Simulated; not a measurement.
HgPt (space group P4/mmm, No. 123). Coordinates: the geometry relaxed with the program, DFT PBEsol, scalar-relativistic, plane waves, PAW.

```cif
data_structure
_symmetry_space_group_name_H-M 'P 1'
_symmetry_Int_Tables_number 1
_cell_length_a 2.9771
_cell_length_b 2.9771
_cell_length_c 3.8718
_cell_angle_alpha 90.000
_cell_angle_beta 90.000
_cell_angle_gamma 90.000
_cell_volume 34.32
loop_
_atom_site_label
_atom_site_type_symbol
_atom_site_fract_x
_atom_site_fract_y
_atom_site_fract_z
_atom_site_occupancy
Hg1 Hg 0.00000 0.00000 0.00000 1
Pt1 Pt 0.50000 0.50000 0.50000 1
```

Bonds are taken as Hg–Hg below 3.3 Å, Hg–Pt below 3.2 Å and Pt–Pt below 3.3 Å; no other contact counts. Simplification: prune 0- and 1-connected atoms, fold 2-connected ones into links.

What net does this leave?

The result is a uninodal 12-connected, three-periodic net: Hg and Pt are 12-connected nodes. It is the fcu net, known from cubic close packing. It is a single net, without interpenetration.

```json
{"node": "Hg and Pt", "links": "12", "point symbol": "3²⁴·4³⁶·5⁶", "coordination sequence": "12 42 92 162 252"}
```

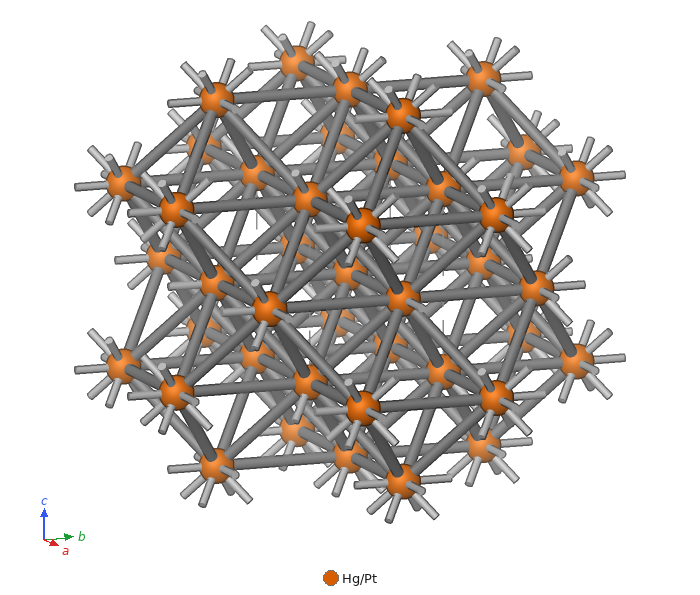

Nodes are coloured by topological kind. Edges to nodes outside the piece are drawn as stubs.

Timing: a run of the PBEsol cell relaxation behind this (2 atoms in its input) took 45 s on one thread of Arm Neoverse V2, with a peak memory of 0.44 GiB. The command was `dft run input.yaml --threads 1 --pin off --max-ram 3072MiB --backend cpu --events-out ev --progress --plain --runs-dir out`. The host was shared, so the time is rough. The program was a development build.
